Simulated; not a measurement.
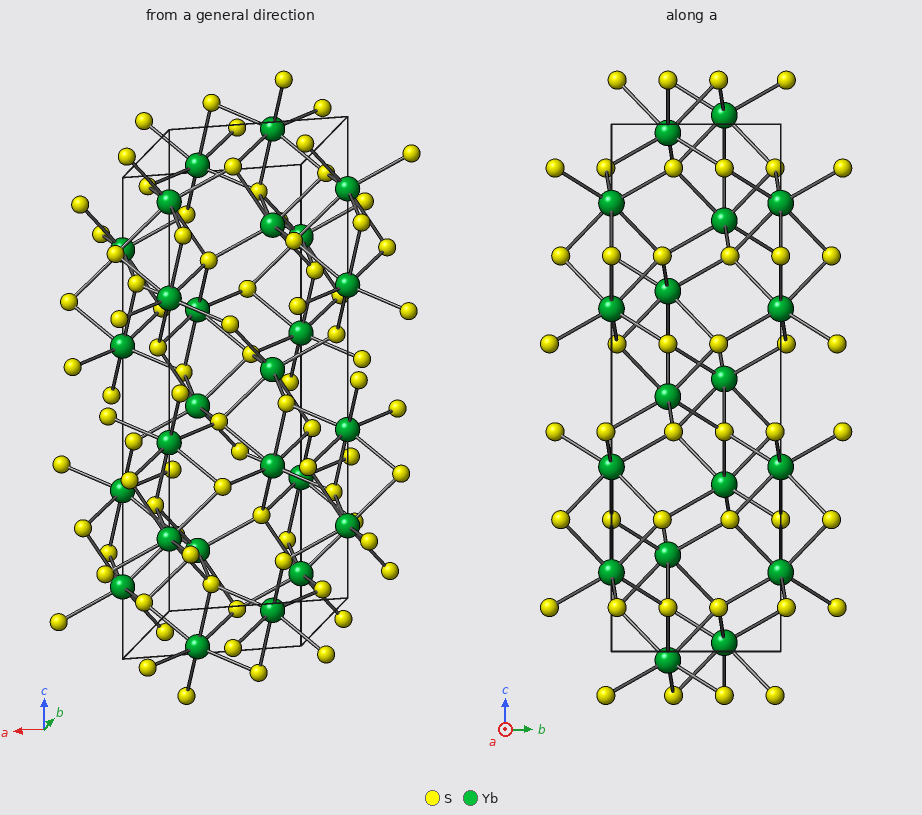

A ball-and-stick rendering, viewed from a general direction and along the a axis. Thin lines show the conventional unit cell, with boundary atoms drawn in all their periodic places. A few atoms beyond the faces are included.

The composition is Yb2S3.

Which textbook structure type do you recognise?

Corundum.

To which atoms is each S bonded?

Each S has four Yb.

Does the bonding give isolated units, chains, sheets or a framework?

The bonds build a three-dimensional framework.

Origin: a structure as deposited in the Crystallography Open Database, scaled to 98.2 % of the listed volume; unrelaxed. The program was used for an electronic-structure calculation on it.

Run time: the run behind this (10 atoms in its input) took 1.7 min of wall time on one thread (processor not recorded). The program was a development build.
